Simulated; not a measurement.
# Hf2CN (R-3m): reference runs

Reference runs on Hf2CN: the cell as given and a disturbed copy, then over a range of volumes.

All numbers are computed with an electronic-structure code; they aren't measurements. Logs are shortened: lines on timing, memory, paths and dates and some standing lists are left out, and cuts for length are marked.

**1. The crystal as given**

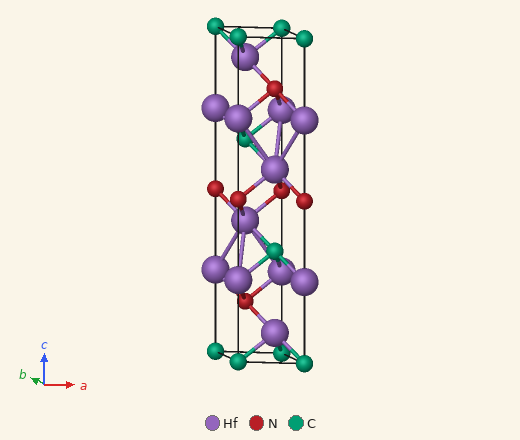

The structure, seen slightly off an axis (hafnium purple, nitrogen red, carbon teal).

The cell comes from a database or a generator and needn't be the stable form of this composition.

**2. Single point, PBE**

File input.yaml:

```yaml
crystal:
  lattice:
    - [1.6176775252, 0.9339665546, 5.2826909208]
    - [-1.6176775252, 0.9339665546, 5.2826909208]
    - [0.0, -1.8679331092, 5.2826909208]
  atoms:
    - { symbol: Hf, position: [0.25135532, 0.25135532, 0.25135532] }
    - { symbol: Hf, position: [0.74864468, 0.74864468, 0.74864468] }
    - { symbol: "N", position: [0.5, 0.5, 0.5] }
    - { symbol: C, position: [0.0, 0.0, 0.0] }
hamiltonian:
  xc: pbe
  pseudopotentials: { kind: paw }
kpoints:
  mp_grid: { grid: [10, 10, 10] }
scf:
  occupations: { method: fermi_dirac, width: 0.05 }
output:
  forces: true
  stress: true
  eigenvalues: true
```

Potentials or basis: built-in PAW.

On the command line:

```console
> dft run input.yaml --threads 2 --pin off --max-ram 5120MiB --backend cpu --events-out ev --progress --plain --runs-dir out
```

The program printed:

```text
Warning: RAYON_NUM_THREADS=2 ignored (pool sized by the plan → 2); use --threads N
basis.fft_grid_basis auto: the FFT boxes are laid along the combinations [[1, 0, -1], [0, 1, -1], [0, 0, 1]] of the cell's own vectors, 3.235, 3.235 and 5.603 Å long. The dense box has 24×24×40 points. Along the cell's own vectors, as sized, it would have 40×40×40, 2.78 times as many. Of the 12 symmetry operations that the crystal satisfies within crystal.symmetry.tolerance (time reversal apart; of a slab, those that keep its plane) the dense box along the cell's own vectors carries 12, and the one as laid loses 8 of those. basis.fft_grid_basis: typed keeps the cell's own vectors: state it where this run's energies or levels are differenced outside the engine with another run's, or held beside a run that keeps those vectors.
Engine: dft, aarch64-unknown-linux-gnu
Pseudopotentials: kind: paw
Pseudopotential: Hf, paw, valence charge 26, recommended cutoff 420 eV (normal), Hf.paw
Pseudopotential: N, paw, valence charge 5, recommended cutoff 420 eV (normal), N.paw
Pseudopotential: C, paw, valence charge 4, recommended cutoff 420 eV (normal), C.paw
Functional definition: PBE
  parameter kappa = 0.804
  parameter beta = 0.06672455060314922
  exchange = pbe_x(kappa = kappa, mu = beta*pi^2/3)
  correlation = pbe_c(beta = beta)
Crystal: 4 atoms, lattice volume = 47.888 Å³
Basis set: ecut = 420 eV, 923 PW (Γ), FFT grids on a1−a3, a2−a3, a3, exchange–correlation on 48×48×80 points (8 copies of the dense FFT grid, shifted against one another)
Bands: 37, of which v1, the nominal top of the filled ones, is band 31 counted from 1 (30 counted from 0)
Symmetry: 12 space group operations
Space group: R-3m (ITA 166), of the structure as read, at distance tolerance 3.6e-5 Å
k-points: 116 of 1000
Non-local potential: Hf, projectors of the file, l = 0: 3, l = 1: 2, l = 2: 2, l = 3: 3
Non-local potential: N, projectors of the file, l = 0: 2, l = 1: 2, l = 2: 1
Non-local potential: C, projectors of the file, l = 0: 2, l = 1: 2, l = 2: 1
PAW form: soft (Blöchl's): semilocal exchange-correlation on the pseudo side does not see the compensation charge
PAW one-centre angular grid: Hf, 590 points (default); XC on 64 Gauss nodes
PAW one-centre angular grid: N, 110 points (default); XC on 64 Gauss nodes
PAW one-centre angular grid: C, 110 points (default); XC on 64 Gauss nodes
Initial density: superposition of atomic densities (neutral atoms: chi_scale 0, normalization atom), corrected by the library's trained network
Initial wavefunctions: pseudopotential atomic-orbital guess
Functional: x = pbe(κ = 0.804, μ = 0.2195149727645171), c = pbe(β = 0.06672455060314922)
SCF iter   1: F=—  HF=-32083.087827 eV  |F-HF|=—  |Δ(HF+E_count)|=         —  Δρ=4.03e-3  dr2=1.96e-2  ethr=1.77e-3  ⟨swp⟩=5.1  Hψ=13529  notcnv=0  defer=10
preconditioner: auto → Kerker (q_TF=auto, 2.841 Å⁻¹)  [metal: Δε(μ)=0.060 eV  Ē_g=17.886 eV  σ=0.050 eV  W_gap=0.28  n_scr=22 (ndim 8)  ℏωp=40.5 eV  f_vac=0.000  D(μ)=1.13/eV (n_scr^D=2)]
SCF iter   2: F=—  HF=-32083.084793 eV  |F-HF|=—  |Δ(HF+E_count)|=   3.03e-3  Δρ=1.71e-3  dr2=5.13e-3  ethr=3.22e-5  ⟨swp⟩=2.0  Hψ=6032  notcnv=0  defer=38
SCF iter   3: F=—  HF=-32083.083884 eV  |F-HF|=—  |Δ(HF+E_count)|=   9.09e-4  Δρ=8.14e-4  dr2=9.93e-4  ethr=8.41e-6  ⟨swp⟩=2.0  Hψ=4982  notcnv=0  defer=38
SCF iter   4: F=—  HF=-32083.083784 eV  |F-HF|=—  |Δ(HF+E_count)|=   1.00e-4  Δρ=4.32e-4  dr2=1.41e-4  ethr=1.63e-6  ⟨swp⟩=2.1  Hψ=6935  notcnv=0  defer=38
SCF iter   5: F=—  HF=-32083.083597 eV  |F-HF|=—  |Δ(HF+E_count)|=   1.86e-4  Δρ=1.84e-4  dr2=1.78e-5  ethr=2.31e-7  ⟨swp⟩=2.1  Hψ=7849  notcnv=0  defer=38
SCF iter   6: F=—  HF=-32083.083591 eV  |F-HF|=—  |Δ(HF+E_count)|=   5.89e-6  Δρ=7.69e-5  dr2=2.26e-6  ethr=2.92e-8  ⟨swp⟩=2.3  Hψ=7155  notcnv=0  defer=38
SCF iter   7: F=—  HF=-32083.083589 eV  |F-HF|=—  |Δ(HF+E_count)|=   2.54e-6  Δρ=1.89e-5  dr2=1.54e-7  ethr=3.71e-9  ⟨swp⟩=2.2  Hψ=7750  notcnv=0  defer=38
SCF iter   8: F=-32083.083588 eV  HF=-32083.083588 eV  |F-HF|=2.43e-8  |Δ(HF+E_count)|=   5.90e-7  Δρ=7.72e-6  dr2=3.38e-8  ethr=1.64e-10  ⟨swp⟩=10.3  Hψ=23821  notcnv=0
SCF 1 converged in 8 iterations: F = -32083.083588 eV  dr2 = 3.38e-8
SCF converged after 8 iterations
Free energy (F): -32083.083588 eV
Harris-Foulkes:  -32083.083588 eV  (|F-HF|=2.43e-8)
Internal energy: -32083.074658 eV  (E = F + TS)
E sigma→0 (E₀):  -32083.079123 eV
Entropy (-TS):   -0.008931 eV (-2.233 meV/atom)
Fermi energy:    22.294599 eV
--- Per-component energies (eV) ---
  E_band       = 298.506266
  E_kinetic    = 1069.738154
  E_local      = -9680.960348  (includes V_loc(G=0)·N_el)
  E_nonlocal   = -2415.066303
  E_hartree    = 4588.937872
  E_xc         = -711.354558
  E_vxc        = -672.791897  (∫ρ·V_xc dr)
  E_paw        = -14081.907327  (= ΣΔE_a)
  E_vpaw       = 2819.698566  (= ΣTr[D̂ρ^β])
  E_aug_tail   = 0.000100  (compensation charges beyond the density's cutoff)
  E_ewald      = -10852.462249
  E_smearing   = -0.008931  (= −TS)
  E_closure    = 0.000000  (closes the sum)
  Σ components = -32083.083588   (vs F -32083.083588, Δ=0.00e0)
--- Forces (eV/Å), atoms counted from 1 ---
  atom   1  Hf     0.00000000    -0.00000000    -0.06969021
  atom   2  Hf     0.00000000     0.00000000     0.06969021
  atom   3  N     -0.00000000     0.00000000     0.00000000
  atom   4  C      0.00000000     0.00000000     0.00000000
  max |Σ_I F_I| component: 2.78e-17 eV/Å
--- Stress (GPa, compression-positive) ---
        4.843202       0.000000       0.000000
        0.000000       4.843202       0.000000
        0.000000       0.000000       4.732301
  P = ⅓ Tr σ = 4.8062 GPa (48.062 kbar)
--- Band table (eV; the first three rows and the last of 116) ---
  k-point 0: bands = ["-39.8444", "-39.7930", "-9.0941", "-8.3479", "-8.3479", "-8.2742", "-8.2689", "-8.2689", "6.2711", "10.0198", "10.2158", "10.2158", "10.2159", "10.2242", "10.2544", "10.2544", "10.2743", "10.3039", "10.3039", "10.3197", "10.3197", "10.3222", "10.3250", "11.5848", "14.5469", "17.3504", "17.3504", "21.0722", "21.3033", "21.3033", "22.5922", "22.5922", "22.6005", "24.7699", "24.7699", "25.8469", "26.6638"]
  k-point 1: bands = ["-39.8399", "-39.7910", "-9.0630", "-8.4047", "-8.3595", "-8.3359", "-8.2838", "-8.2835", "6.4020", "10.0366", "10.2193", "10.2207", "10.2231", "10.2288", "10.2516", "10.2560", "10.2764", "10.3002", "10.3036", "10.3155", "10.3159", "10.3182", "10.3188", "11.4908", "14.8281", "17.4410", "17.4547", "20.0972", "20.5803", "20.8096", "22.4700", "23.2285", "23.2307", "25.0900", "25.4200", "25.6907", "26.5459"]
  k-point 2: bands = ["-39.8278", "-39.7862", "-8.9760", "-8.5509", "-8.5060", "-8.3891", "-8.3234", "-8.3136", "6.7071", "10.0868", "10.2310", "10.2338", "10.2421", "10.2464", "10.2499", "10.2605", "10.2792", "10.2932", "10.3002", "10.3011", "10.3039", "10.3047", "10.3151", "11.3750", "15.4900", "17.4461", "17.6488", "18.6342", "19.6908", "20.1639", "22.2314", "24.2956", "24.3503", "24.8890", "25.9009", "26.0737", "26.4377"]
  k-point 115: bands = ["-39.8220", "-39.8156", "-8.7170", "-8.6851", "-8.3143", "-8.3143", "-8.3030", "-8.3030", "6.6433", "10.0153", "10.2416", "10.2497", "10.2525", "10.2525", "10.2538", "10.2538", "10.2602", "10.2877", "10.2877", "10.2914", "10.2914", "10.3233", "10.3238", "10.5495", "17.3611", "17.5001", "18.0490", "18.0490", "19.4558", "19.4558", "23.7065", "23.7371", "24.1051", "24.1051", "24.4728", "24.4728", "27.8387"]
```

It took 5.5 s on 2 threads of Arm Neoverse V1, shared host; peak memory 0.44 GiB.

What came out:

```yaml
Free_energy: -32083.0836 eV
Pressure: 4.8 GPa
Largest_force: 0.070 eV/Å
Band_gap_on_the_k_mesh: none (metal or under the smearing width)
```

Forces in eV/Å, atoms in the order of the input:
```
Hf   0.000  0.000 -0.070
Hf   0.000  0.000  0.070
N    0.000  0.000  0.000
C    0.000  0.000  0.000
```

Stress tensor (GPa, compression positive):
```
4.84 0.00 0.00
0.00 4.84 0.00
0.00 0.00 4.73
```

Levels at points of the mesh, in eV from the Fermi level:
| k point | band 29 | band 30 | band 31 | band 32 | band 33 | band 34 |
| --- | --- | --- | --- | --- | --- | --- |
| (0.00, 0.00, 0.00) | -0.99 | -0.99 | 0.30 | 0.30 | 0.31 | 2.48 |
| (0.00, 0.00, -0.50) | -3.73 | -2.82 | -0.05 | 0.79 | 4.56 | 5.00 |
| (0.00, -0.50, -0.50) | -3.02 | -1.97 | -1.80 | 4.31 | 4.33 | 4.50 |
| (-0.50, -0.50, -0.50) | -2.84 | -2.84 | 1.41 | 1.44 | 1.81 | 1.81 |

Caveat: the pressure holds a Pulay correction of +0.4 GPa for the finite cutoff.

**3. Single point, PBE (atoms moved at random, drawn with an rms of 0.05 Å)**

File input.yaml:

```yaml
crystal:
  lattice:
    - [1.6176775252, 0.9339665546, 5.2826909208]
    - [-1.6176775252, 0.9339665546, 5.2826909208]
    - [0.0, -1.8679331092, 5.2826909208]
  atoms:
    - { symbol: Hf, position: [0.254161, 0.262315, 0.236313] }
    - { symbol: Hf, position: [0.735409, 0.767404, 0.748115] }
    - { symbol: "N", position: [0.483228, 0.524096, 0.493496] }
    - { symbol: C, position: [-0.007343, -0.003058, 0.00728] }
hamiltonian:
  xc: pbe
  pseudopotentials: { kind: paw }
kpoints:
  mp_grid: { grid: [10, 10, 10] }
scf:
  occupations: { method: fermi_dirac, width: 0.05 }
output:
  forces: true
  stress: true
  eigenvalues: true
  write_density: true
  write_potential: true
  elf: true
  volumetric_format: npy
```

Potentials or basis: built-in PAW.

On the command line:

```console
> dft run input.yaml --threads 2 --pin off --max-ram 5120MiB --backend cpu --events-out ev --progress --plain --runs-dir out
```

The program printed:

```text
Warning: RAYON_NUM_THREADS=2 ignored (pool sized by the plan → 2); use --threads N
basis.fft_grid_basis auto: the FFT boxes are laid along the combinations [[1, -1, 0], [0, 1, 0], [0, -1, 1]] of the cell's own vectors, 3.235, 5.603 and 3.235 Å long. The dense box has 24×40×24 points. Along the cell's own vectors, as sized, it would have 40×40×40, 2.78 times as many. basis.fft_grid_basis: typed keeps the cell's own vectors: state it where this run's energies or levels are differenced outside the engine with another run's, or held beside a run that keeps those vectors. Those combinations have planes normal to reciprocal vector 3, as the cell's own vectors have. Each planar average written beside output.write_density, output.write_potential has a row for each plane of the box: 24. The volumetric files lie along those combinations, not along the cell's own vectors: a cube or XSF file states them, and fields.json those of NumPy files.
[... 74 lines left out ...]
  k-point 1: bands = ["-39.8527", "-39.7792", "-9.0666", "-8.4134", "-8.3667", "-8.3307", "-8.2848", "-8.2778", "6.3352", "10.0477", "10.2085", "10.2109", "10.2140", "10.2244", "10.2421", "10.2458", "10.2871", "10.2893", "10.3060", "10.3095", "10.3269", "10.3310", "10.3467", "11.5215", "14.8079", "17.3669", "17.3915", "20.1505", "20.5898", "20.8526", "22.4794", "23.2308", "23.2435", "25.0860", "25.3337", "25.7660", "26.4981"]
  k-point 2: bands = ["-39.8420", "-39.7730", "-8.9795", "-8.5624", "-8.4983", "-8.3971", "-8.3185", "-8.3130", "6.6356", "10.0970", "10.2201", "10.2225", "10.2276", "10.2378", "10.2442", "10.2490", "10.2720", "10.2924", "10.3041", "10.3115", "10.3167", "10.3243", "10.3337", "11.4056", "15.4675", "17.3450", "17.5819", "18.7223", "19.6895", "20.2142", "22.2506", "24.2823", "24.3481", "24.8873", "25.9622", "26.0836", "26.3341"]
  k-point 503: bands = ["-39.8468", "-39.7917", "-8.7281", "-8.6791", "-8.3362", "-8.3328", "-8.2855", "-8.2845", "6.5625", "10.0455", "10.2174", "10.2229", "10.2243", "10.2534", "10.2598", "10.2609", "10.2776", "10.2809", "10.2818", "10.2935", "10.3173", "10.3187", "10.3526", "10.5797", "17.2437", "17.5798", "17.8847", "17.9510", "19.5568", "19.6078", "23.6393", "23.7268", "24.1373", "24.2279", "24.3437", "24.4923", "27.7989"]
```

It took 84 s on 2 threads of Arm Neoverse V1, shared host; peak memory 0.94 GiB.

Results:

| Property | Result |
| --- | --- |
| Free energy | -32083.0379 eV |
| Pressure | 4.9 GPa |
| Largest force | 0.871 eV/Å |
| Band gap on the k mesh | none (metal or under the smearing width) |

Forces on the atoms (eV/Å):
```
Hf  -0.172 -0.487  0.250
Hf   0.178 -0.124 -0.624
N    0.396 -0.038 -0.044
C   -0.402  0.650  0.419
```

Stress tensor (GPa, compression positive):
```
5.44 0.21 0.30
0.21 4.78 0.53
0.30 0.53 4.38
```

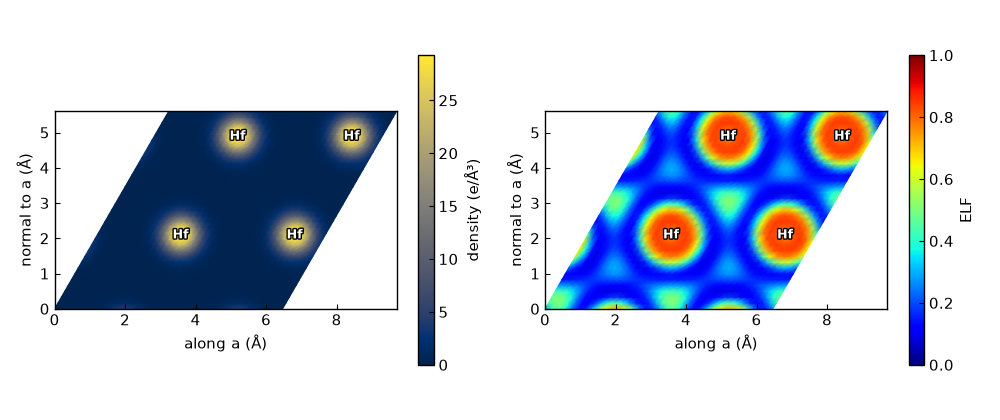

Density (left) and ELF (right) in the ac plane at y = 0.251 (fractional), which holds Hf. Only atoms in the plane are labelled; the density scale stops at 29.26 e/Å³. Both are smooth PAW fields of the valence electrons: close to the nuclei they are not physical.

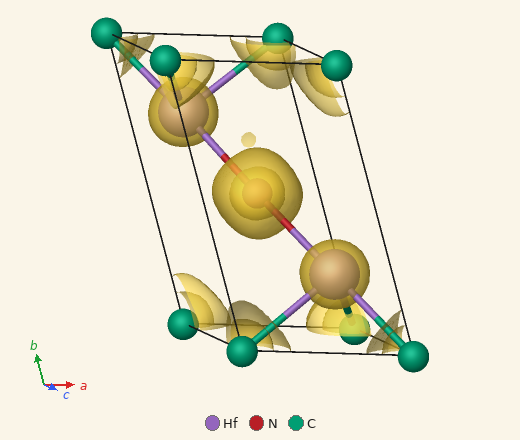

Surface of ELF = 0.76, just under the lower of the main maxima, in one cell; it is cut at the cell's faces.

The highest ELF values outside the cores: 0.85 between the atoms, 2.0 Å from C; 0.82 in the shell around N, 0.7 Å from N; 0.81 beside C, off the lines to its neighbours, 0.8 Å from C.

Caveat: the pressure holds a Pulay correction of +0.4 GPa for the finite cutoff.

**4. Single point, PBE, 11.25 Å³/atom (volume scaled by 0.94)**

File input.yaml:

```yaml
crystal:
  lattice:
    - [1.5846544321, 0.9149006629, 5.1748506427]
    - [-1.5846544321, 0.9149006629, 5.1748506427]
    - [0.0, -1.8298013258, 5.1748506427]
  atoms:
    - { symbol: Hf, position: [0.25135532, 0.25135532, 0.25135532] }
    - { symbol: Hf, position: [0.74864468, 0.74864468, 0.74864468] }
    - { symbol: "N", position: [0.5, 0.5, 0.5] }
    - { symbol: C, position: [0.0, 0.0, 0.0] }
hamiltonian:
  xc: pbe
  pseudopotentials: { kind: paw }
kpoints:
  mp_grid: { grid: [10, 10, 10] }
scf:
  occupations: { method: fermi_dirac, width: 0.05 }
output:
  forces: true
  stress: true
  eigenvalues: true
```

On the command line:

```console
> dft run input.yaml --threads 2 --pin off --max-ram 5120MiB --backend cpu --events-out ev --progress --plain --runs-dir out
```

It took 4.8 s on 2 threads of Arm Neoverse V1, shared host; peak memory 0.43 GiB.

Results (log left out):

| Quantity | Value |
| --- | --- |
| Free energy | -32082.8366 eV |
| Pressure | 23.7 GPa |
| Largest force | 0.286 eV/Å |
| Band gap on the k mesh | none (metal or under the smearing width) |

Caveat: the pressure holds a Pulay correction of +0.4 GPa for the finite cutoff.

**5. Single point, PBE, 11.49 Å³/atom (volume scaled by 0.96)**

input.yaml: that of step 4 with these lines changed.

```diff
@@ -2,5 +2,5 @@
   lattice:
-    - [1.5846544321, 0.9149006629, 5.1748506427]
-    - [-1.5846544321, 0.9149006629, 5.1748506427]
-    - [0.0, -1.8298013258, 5.1748506427]
+    - [1.595814338, 0.9213438376, 5.2112944535]
+    - [-1.595814338, 0.9213438376, 5.2112944535]
+    - [0.0, -1.8426876752, 5.2112944535]
   atoms:
```

On the command line:

```console
> dft run input.yaml --threads 2 --pin off --max-ram 5120MiB --backend cpu --events-out ev --progress --plain --runs-dir out
```

It took 4.9 s on 2 threads of Arm Neoverse V1, shared host; peak memory 0.44 GiB.

The run converged. Its results:

| Quantity | Value |
| --- | --- |
| Free energy | -32082.9572 eV |
| Pressure | 16.7 GPa |
| Largest force | 0.210 eV/Å |
| Band gap on the k mesh | none (metal or under the smearing width) |

Caveat: the pressure holds a Pulay correction of +0.4 GPa for the finite cutoff.

**6. Single point, PBE, 11.73 Å³/atom (volume scaled by 0.98)**

input.yaml: that of step 5 with these lines changed.

```diff
@@ -2,5 +2,5 @@
   lattice:
-    - [1.595814338, 0.9213438376, 5.2112944535]
-    - [-1.595814338, 0.9213438376, 5.2112944535]
-    - [0.0, -1.8426876752, 5.2112944535]
+    - [1.6068203019, 0.9276981338, 5.247235551]
+    - [-1.6068203019, 0.9276981338, 5.247235551]
+    - [0.0, -1.8553962676, 5.247235551]
   atoms:
@@ -21 +21,5 @@
   eigenvalues: true
+  write_density: true
+  write_potential: true
+  elf: true
+  volumetric_format: npy
```

Potentials or basis: built-in PAW.

On the command line:

```console
> dft run input.yaml --threads 2 --pin off --max-ram 5120MiB --backend cpu --events-out ev --progress --plain --runs-dir out
```

It took 7.6 s on 2 threads of Arm Neoverse V1, shared host; peak memory 0.44 GiB.

It converged, with:

```yaml
Free_energy: -32083.0381 eV
Pressure: 10.5 GPa
Largest_force: 0.138 eV/Å
Band_gap_on_the_k_mesh: none (metal or under the smearing width)
```

Caveat: the pressure holds a Pulay correction of +0.4 GPa for the finite cutoff.

(Continued in part 2 of 2.)
